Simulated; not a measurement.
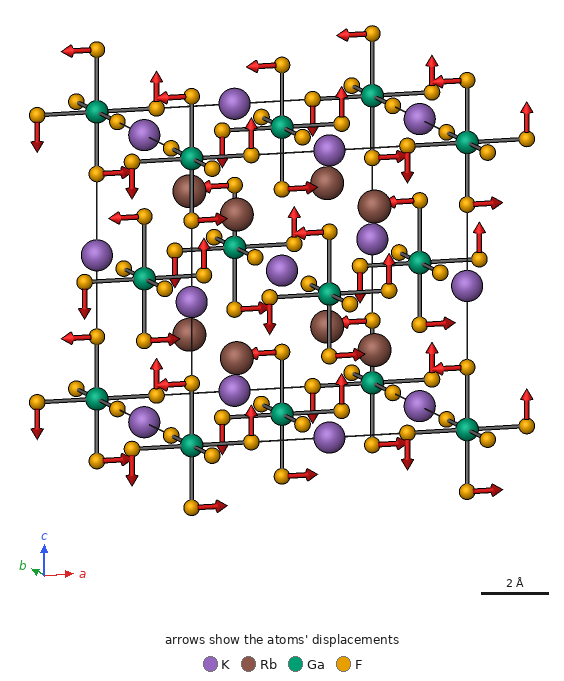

The lowest optical mode of a crystal of KRb₂GaF₆, space group Fm-3m (No. 225), at the zone centre. The red arrows give the relative displacements of the atoms. Style: ball-and-stick. Shown: the conventional cell (4 times the calculation's cell), slightly off an axis. Lengths and directions refer to the drawn axes. Only the shorter bonds are drawn.

Computed with DFT PBEsol, scalar-relativistic, plane waves, PAW.

Input
```yaml
crystal:
  lattice:
    - [0.0, 4.3963333418, 4.3963333418]
    - [4.3963333418, 0.0, 4.3963333418]
    - [4.3963333418, 4.3963333418, 0.0]
  atoms:
    - { symbol: K, position: [0.5, 0.5, 0.5] }
    - { symbol: Rb, position: [0.75, 0.75, 0.75] }
    - { symbol: Rb, position: [0.25, 0.25, 0.25] }
    - { symbol: Ga, position: [0.0, 0.0, 0.0] }
    - { symbol: F, position: [0.7834078529, 0.2165921471, 0.7834078529] }
    - { symbol: F, position: [0.2165921471, 0.2165921471, 0.7834078529] }
    - { symbol: F, position: [0.7834078529, 0.7834078529, 0.2165921471] }
    - { symbol: F, position: [0.7834078529, 0.2165921471, 0.2165921471] }
    - { symbol: F, position: [0.2165921471, 0.7834078529, 0.2165921471] }
    - { symbol: F, position: [0.2165921471, 0.7834078529, 0.7834078529] }
basis:
  ecutwfc: 420
kpoints:
  mp_grid: { grid: [6, 6, 6] }
hamiltonian:
  xc: pbesol
scf:
  occupations: { method: gaussian, width: 0.05 }
output:
  eigenvalues: true
phonons:
  method: fd
  supercell: [1, 1, 1]
  amplitude: 0.02
  eigenvectors: true
  dielectric: false
```

Command:
```bash
dft run input.yaml --threads 2 --pin off --max-ram 5120MiB --backend cpu --events-out ev --progress --plain --runs-dir out
```

Frequencies are those without the non-analytic (LO–TO) term.

Is this crystal at a minimum with respect to the drawn distortion?

No. This is the T₁g mode (triply degenerate; one member of the set is drawn) at 54i cm⁻¹, the lowest optical level, silent by symmetry (neither infrared- nor Raman-active). The K and Rb and Ga atoms stay at rest; atoms of one kind move against one another, with no net shift of their sublattice. The frequency is imaginary, so the structure is unstable against this distortion. Freezing in the drawn pattern lowers the space group from Fm-3m to I4/m (No. 87).

Cost: the PBEsol phonon run behind this took 39 s of wall time on 2 threads of Intel Xeon 6975P-C (Granite Rapids), with a peak memory of 0.83 GiB. The host was shared, so the time is rough. The program was a development build.
